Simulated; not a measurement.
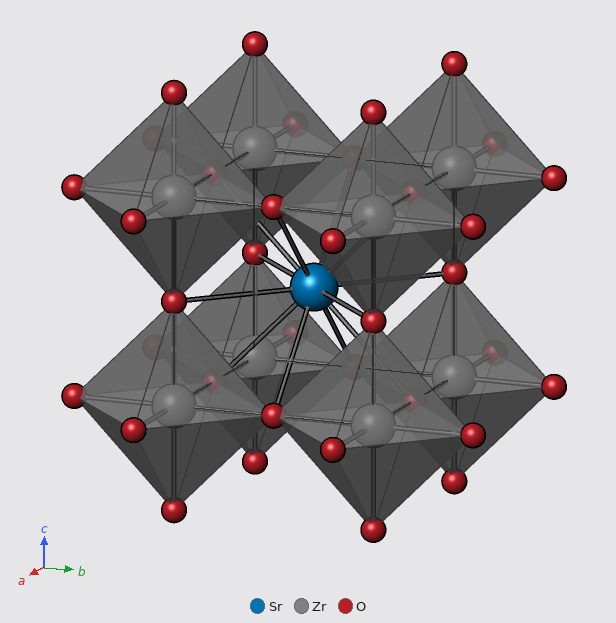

We look at a polyhedral model of the crystal slightly off an axis. The parallelepiped is the conventional unit cell. Some neighbours outside the box are added.

SrZrO$_{3}$, cubic perovskite, space group Pm-3m (No. 221), a = 4.148 Å, b = 4.148 Å, c = 4.148 Å, α = 90.00°, β = 90.00°, γ = 90.00°. Source of the structure: a structure listed in the Materials Project. Earlier steps of the study, as a rule a relaxation of our own, may have changed the cell and positions, so they can lie some per cent off the listed ones. It went into a calculation with the program.

This one geometry was computed with an electronic-structure code (DFT, plane waves, PAW) at five levels of theory: PBE0, HSE06, r2SCAN, PBE and PBE with spin-orbit coupling. It was relaxed beforehand with r2SCAN.

> Which level gives the highest pressure at this volume, and what does that say about its equilibrium volume?

Highest: PBE (2.8 GPa) and PBE with spin-orbit coupling (2.8 GPa), which points to the largest equilibrium volume. Lowest, with the smallest volume: PBE0 (-1.3 GPa) and HSE06 (-1.3 GPa). Levels within 0.5 GPa of each other can't be told apart.

> How does the band gap change with the level of theory?

PBE with spin-orbit coupling: a gap of 3.34 eV, indirect; PBE: a gap of 3.36 eV, indirect; r2SCAN: a gap of 3.90 eV, indirect; HSE06: a gap of 4.86 eV, indirect; PBE0: a gap of 5.62 eV, indirect.

> Collect the results in a table.

| level | cutoff (eV) | k-mesh of the run's cell | gap (eV) | pressure (GPa) |
| --- | --- | --- | --- | --- |
| PBE0 | 420 | 4×4×4 | 5.62 | -1.3 |
| HSE06 | 420 | 4×4×4 | 4.86 | -1.3 |
| r2SCAN | 500 | 6×6×6 | 3.90 | 0.0 |
| PBE | 420 | 6×6×6 | 3.36 | 2.8 |
| PBE with spin-orbit coupling | 420 | 6×6×6 | 3.34 | 2.8 |

Gaps are taken on the k-mesh, the band path or extra points of each run.

Timing: 5 timed runs behind this (inputs of 5 atoms) took 1.2 to 18 s of wall time each (median 4.8 s), on 4 threads of Arm Neoverse V2. Among them: PBE band structure, 1.2 s; r2SCAN single point, 1.7 s; PBE0 single point, 17 s; HSE06 single point, 18 s. Launch command: `dft run input.yaml --threads 4 --pin off --max-ram 6451MiB --backend cpu --events-out ev --progress --plain --runs-dir out`. This isn't a like-for-like benchmark. The hosts were shared with other jobs. The program was a development build.
